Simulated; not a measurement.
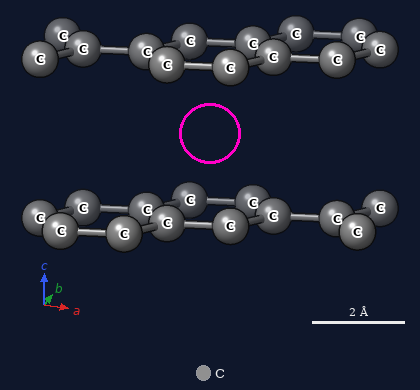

Perfect C. A ball-and-stick model of the atoms within 4.4 Å of one point, in a slice 3.4 Å thick across the line of sight, seen slightly off an axis.

These are results of DFT PBE+D3(BJ), scalar-relativistic, plane waves, PAW, not measurements. (plane-wave cutoff 420 eV; k-point mesh 5 × 5 × 5; occupations gaussian; smearing width 0.1 eV; no spin polarisation) The cell is small and the k-mesh coarse, so the numbers are rough. The axes drawn are those of the host's conventional cell.

An extra lithium atom is put between the host's atoms (an interstitial) at the ringed place, in charge state 0. The supercell has 18 sites, and the atoms are relaxed at the host's cell.

How do the neighbours respond?

The Li atom starts with 12 C at 2.28 Å around its place and ends with 12 C at 2.30 to 2.31 Å. Of the host's atoms, a carbon atom moves furthest from its site, by 0.03 Å. Relaxing the atoms from the host's sites lowers the energy by 0.02 eV. At a tolerance of 0.02 Å the relaxed supercell has space group R-3m.

The relaxed defect, seen from the same direction:

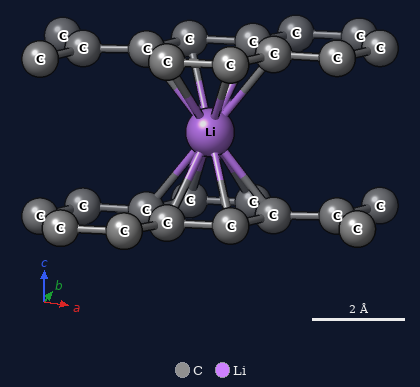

Wall times, where recorded: PBE+D3(BJ) single point (18 atoms), 2.2 s; PBE+D3(BJ) relaxation (19 atoms), 10 s. They ran on 4 threads of Arm Neoverse V2. The times give a sense of scale, and aren't a controlled comparison. The machines were shared, so the times are rough. The program was a development build.
